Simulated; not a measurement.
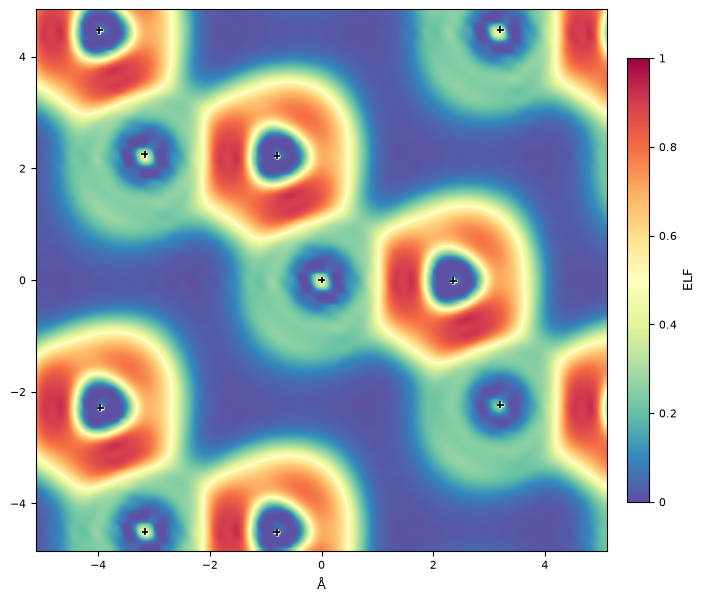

The electron localisation function on a plane through atoms (crosses mark nuclei in the plane).

The calculation used DFT PBE, scalar-relativistic, plane waves, PAW.

Candidates:
A. SiC, a = 5.07 Å, b = 6.18 Å, c = 6.18 Å, α = 120.00°, β = 90.00°, γ = 90.00°. Space group P6₃mc; a cell that goes back to a database of computed crystals (as listed there, or changed since), not necessarily the ambient phase.
B. SiNi, a = 6.11 Å, b = 6.52 Å, c = 4.71 Å, α = 90.00°, β = 90.00°, γ = 90.00°. Space group Cmm2; not relaxed (largest force 0.4 eV/Å); computed without spin polarisation.
C. Ga16P17 (cell charge +1, with a compensating background) (cell with a defect), a = 9.54 Å, b = 9.54 Å, c = 9.54 Å, α = 109.47°, β = 109.47°, γ = 109.47°. 

**Which system is this?**

Candidate C: Ga16P17 on the (100) plane of the calculation cell, which holds Ga and P. Ga–P (2.36 Å): the ELF peaks at about 0.95 in the valence shell of P, 0.7 Å from its nucleus, and is about 0.75 at the midpoint.

Wall times: PBE single point (2 runs, 8 to 16 atoms), 0.57 to 71 s each on 2 to 4 threads; PBE relaxation (33 atoms), 5.9 min on 4 threads. They ran on various Arm Neoverse and Intel Xeon processors. The times give a sense of scale, and aren't a controlled comparison. The hosts were shared, so the times are rough. The program was a development build.
